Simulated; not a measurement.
The calculation's input:

```
crystal:
  lattice:
    - [3.962670049, 0.0, 0.0]
    - [-1.9813350245, 3.4317729293, 0.0]
    - [0.0, 0.0, 5.809192]
  atoms:
    - { symbol: Cd, position: [0.3333333333, 0.6666666667, 0.932717] }
    - { symbol: Cd, position: [0.6666666667, 0.3333333333, 0.578735] }
    - { symbol: S, position: [0.3333333333, 0.6666666667, 0.365705] }
hamiltonian:
  xc: pbesol
  pseudopotentials: { kind: paw_fr }
magnetization:
  noncollinear: true
  spin_orbit: true
kpoints:
  mp_grid: { grid: [8, 8, 5] }
  band_path:
    path:
      - [[0.0, 0.0, 0.0], [0.5, 0.0, 0.0], [0.3333333333, 0.3333333333, 0.0], [0.0, 0.0, 0.0], [0.0, 0.0, 0.5], [0.5, 0.0, 0.5], [0.3333333333, 0.3333333333, 0.5], [0.0, 0.0, 0.5]]
      - [[0.5, 0.0, 0.5], [0.5, 0.0, 0.0]]
      - [[0.3333333333, 0.3333333333, 0.0], [0.3333333333, 0.3333333333, 0.5]]
    npoints: 14
scf:
  occupations: { method: fermi_dirac, width: 0.05 }
  n_extra_bands: 7
output:
  forces: true
  stress: true
  eigenvalues: true
  fatbands: false
  write_density: true
  write_potential: true
  elf: true
  volumetric_format: npy
```

Run with:

```sh
dft run input.yaml --threads 2 --pin off --max-ram 5632MiB --backend cpu --events-out ev --progress --plain --runs-dir out
```

Below, planes, directions and counts refer to the conventional cell (a = 3.96 Å, b = 3.96 Å, c = 5.81 Å, α = 90.00°, β = 90.00°, γ = 120.00°).

Space group P3m1; a cell that goes back to a database of computed crystals (as listed there, or changed since), not necessarily the ambient phase; computed pressure about −3 GPa in this cell.

Level of theory: Kohn-Sham DFT of a periodic cell, PBEsol, spin-orbit coupling, built-in PAW.

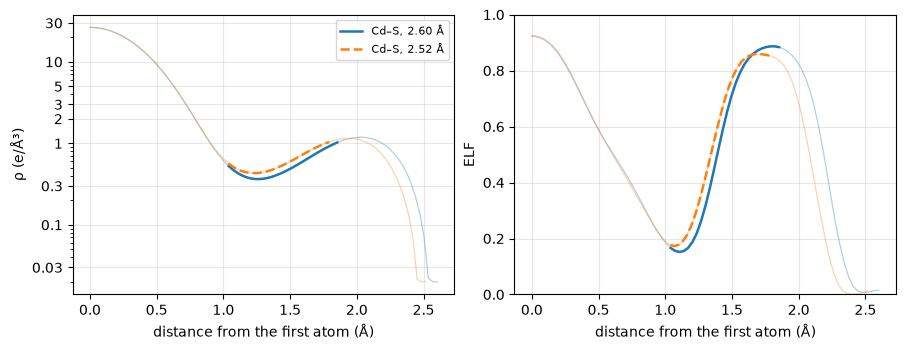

Cd₂S. Valence electron density and electron localisation function along straight lines between neighbouring atoms. Thin, pale parts lie inside the atomic spheres.

Core electrons are frozen (PAW), and the valence fields are smoothed inside the atomic spheres.

Q: What can be read from the curves?

A: Cd–S (2.60 Å): the density is about 0.37 e/Å³ at the midpoint; the ELF peaks at about 0.90 in the valence shell of S, 0.8 Å from its nucleus, and drops to about 0.15 between the two atoms.
Cd–S (2.52 Å): the density is about 0.43 e/Å³ at the midpoint; the ELF peaks at about 0.85 in the valence shell of S, 0.8 Å from its nucleus, and is about 0.35 at the midpoint.

Time and hardware: the PBEsol band structure with spin-orbit coupling behind this (3 atoms in its input) needed 75 s of wall time on 2 threads of Intel Xeon at 2.5 GHz (Skylake/Cascade Lake), with a peak memory of 0.9 GiB. The host was shared with other jobs. The program was a development build.
